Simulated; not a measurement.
## Cs: 5 runs along one coordinate

System: Cs (C2/m, 1 atom in the cell).
Method: Kohn-Sham DFT of a periodic cell, PBE, built-in PAW, no spin polarisation.

The 5 runs differ only in the geometry, by an even scaling of the cell at fixed fractional positions. The structure derives from a Materials Project entry.

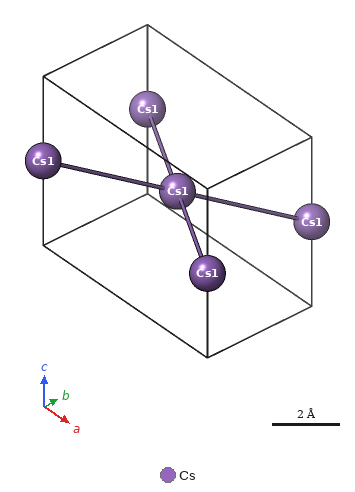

Figure 1. The structure of run 3 (ball-and-stick view of the cell 2 times as large as that of the calculation, set on its symmetry axes, seen slightly off an axis; atoms are numbered from 1 in the order of the input).

## Input of run 3
```yaml
crystal:
  lattice:
    - [3.039005033, -4.3668621883, 0.0]
    - [3.039005033, 4.3668621883, 0.0]
    - [-2.5919890533, 0.0, 4.4431188916]
  atoms:
    - { symbol: Cs, position: [0.0, 0.0, 0.5] }
hamiltonian:
  xc: pbe
  pseudopotentials: { kind: paw }
kpoints:
  mp_grid: { grid: [6, 6, 6] }
scf:
  occupations: { method: fermi_dirac, width: 0.05 }
output:
  forces: true
  stress: true
  eigenvalues: true
```

Command:
```bash
dft run input.yaml --threads 2 --pin off --max-ram 5120MiB --backend cpu --events-out ev --progress --plain --runs-dir out
```

Run 4 differs from it as follows:
```diff
-    - [3.039005033, -4.3668621883, 0.0]
-    - [3.039005033, 4.3668621883, 0.0]
-    - [-2.5919890533, 0.0, 4.4431188916]
+    - [3.0587393849, -4.3952192308, 0.0]
+    - [3.0587393849, 4.3952192308, 0.0]
+    - [-2.6088206226, 0.0, 4.4719711214]
```

## Results, with one run withheld

```csv
run,volume per atom (Å³),"free energy per atom, from the lowest run given (meV)",pressure (GPa)
1,110.992,2.59,0.13
2,113.304,1.09,0.08
3,117.929,0.00,0.00
4,120.241,?,?
5,122.553,1.08,−0.07
```

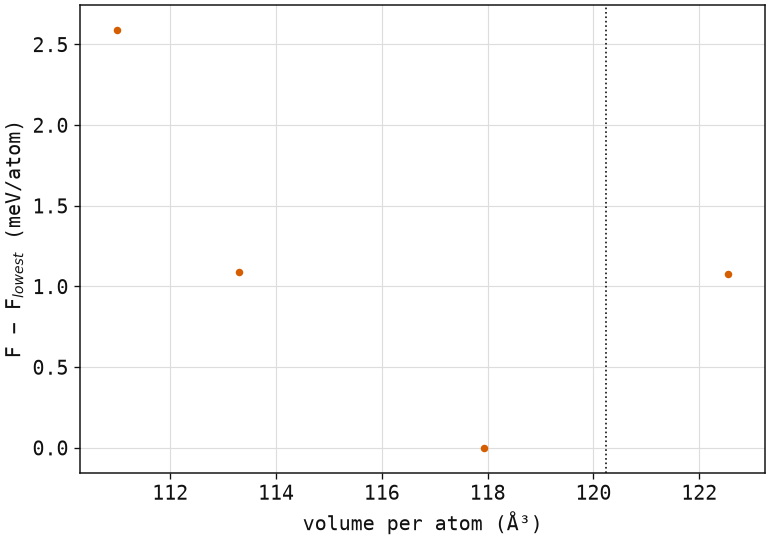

Figure 2. Free energy per atom of the runs given; the dotted line marks run 4.

Estimate the energy of run 4 from the others.

A quadratic polynomial in V^(−2/3) (the Birch–Murnaghan form), fitted to the 4 runs given, misses them by under 0.01 meV per atom. With x = V^(−2/3) − 0.04203 Å⁻², it reads F = 0.15598 + 757.25 x + 9.1605e+05 x² (meV per atom). At run 4 it gives 0.30 meV per atom, and the run itself gives 0.29. The slope of the fit gives a pressure −dF/dV of −0.04 GPa there, and the run prints −0.04 GPa. The fit has its minimum at 117.787 Å³ per atom, where V d²F/dV² gives 1.92 GPa. Cell shape and fractional positions are held, so this is the stiffness under even scaling; the relaxed bulk modulus wasn't computed.

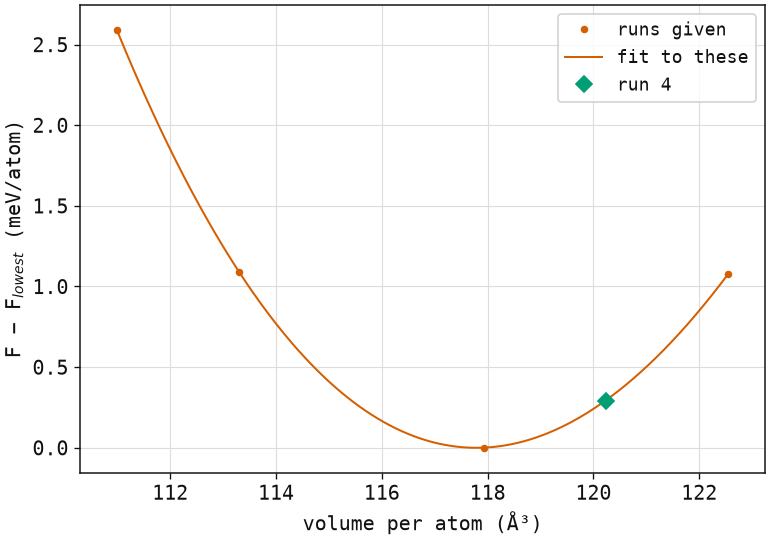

Figure 3. The fit and the withheld run.

## Output, shortened to warnings, some set-up lines, iterations and results (run 4)
```
Basis set: ecut = 420 eV, 2325 PW (Γ), exchange–correlation on 72×72×72 points (8 copies of the dense FFT grid, shifted against one another)
Symmetry: 4 space group operations
k-points: 68 of 216
Initial density: superposition of atomic densities (neutral atoms: chi_scale 0, normalization atom), corrected by the library's trained network
[...]
SCF iter   1: F=—  HF=-5670.758491 eV  |F-HF|=—  |Δ(HF+E_count)|=         —  Δρ=3.57e-4  dr2=2.62e-4  ethr=1.77e-3  ⟨swp⟩=6.1  Hψ=5235  notcnv=0
SCF iter   2: F=—  HF=-5670.758814 eV  |F-HF|=—  |Δ(HF+E_count)|=   3.23e-4  Δρ=2.46e-4  dr2=1.95e-4  ethr=2.91e-6  ⟨swp⟩=2.3  Hψ=1507  notcnv=0
SCF iter   3: F=—  HF=-5670.758876 eV  |F-HF|=—  |Δ(HF+E_count)|=   6.12e-5  Δρ=8.33e-5  dr2=2.32e-5  ethr=2.17e-6  ⟨swp⟩=2.1  Hψ=780  notcnv=0
SCF iter   4: F=—  HF=-5670.758885 eV  |F-HF|=—  |Δ(HF+E_count)|=   9.37e-6  Δρ=3.21e-5  dr2=3.52e-6  ethr=2.58e-7  ⟨swp⟩=1.8  Hψ=739  notcnv=0
SCF iter   5: F=—  HF=-5670.758889 eV  |F-HF|=—  |Δ(HF+E_count)|=   3.63e-6  Δρ=8.86e-6  dr2=1.84e-7  ethr=3.92e-8  ⟨swp⟩=2.5  Hψ=884  notcnv=0
SCF iter   6: F=-5670.758889 eV  HF=-5670.758889 eV  |F-HF|=9.16e-9  |Δ(HF+E_count)|=   2.33e-7  Δρ=2.04e-6  dr2=1.48e-8  ethr=1.11e-9  ⟨swp⟩=5.7  Hψ=3078  notcnv=0
SCF 1 converged in 6 iterations: F = -5670.758889 eV  dr2 = 1.48e-8
SCF converged after 6 iterations
Free energy (F): -5670.758889 eV
Harris-Foulkes:  -5670.758889 eV  (|F-HF|=9.16e-9)
Internal energy: -5670.745036 eV  (E = F + TS)
E sigma→0 (E₀):  -5670.751962 eV
Entropy (-TS):   -0.013853 eV (-13.853 meV/atom)
Fermi energy:    2.048805 eV
--- Per-component energies (eV) ---
  E_band       = -94.042400
  E_kinetic    = 140.663856
  E_local      = -402.553194  (includes V_loc(G=0)·N_el)
  E_nonlocal   = 30.206655
  E_hartree    = 141.453410
  E_xc         = -172.810509
  E_vxc        = -124.452816  (∫ρ·V_xc dr)
  E_paw        = -5066.754069  (= ΣΔE_a)
  E_vpaw       = -20.815379  (= ΣTr[D̂ρ^β])
  E_aug_tail   = -0.000001  (compensation charges beyond the density's cutoff)
  E_ewald      = -340.951184
  E_smearing   = -0.013853  (= −TS)
  E_closure    = 0.000000  (closes the sum)
  Σ components = -5670.758889   (vs F -5670.758889, Δ=0.00e0)
--- Forces (eV/Å), atoms counted from 1 ---
  atom   1  Cs     0.00000000     0.00000000     0.00000000
  max |Σ_I F_I| component: 7.89e-31 eV/Å
--- Stress (GPa, compression-positive) ---
       -0.032755      -0.000000      -0.049514
       -0.000000      -0.038543       0.000000
       -0.049514       0.000000      -0.042465
  P = ⅓ Tr σ = -0.0379 GPa (-0.379 kbar)
```

Run times: 5 timed runs behind this (PBE single point) needed 1.7 to 1.8 s of wall time each (median 1.8 s), on 2 threads of Arm Neoverse V2. The hosts were shared, so the times are rough. The program was a development build.
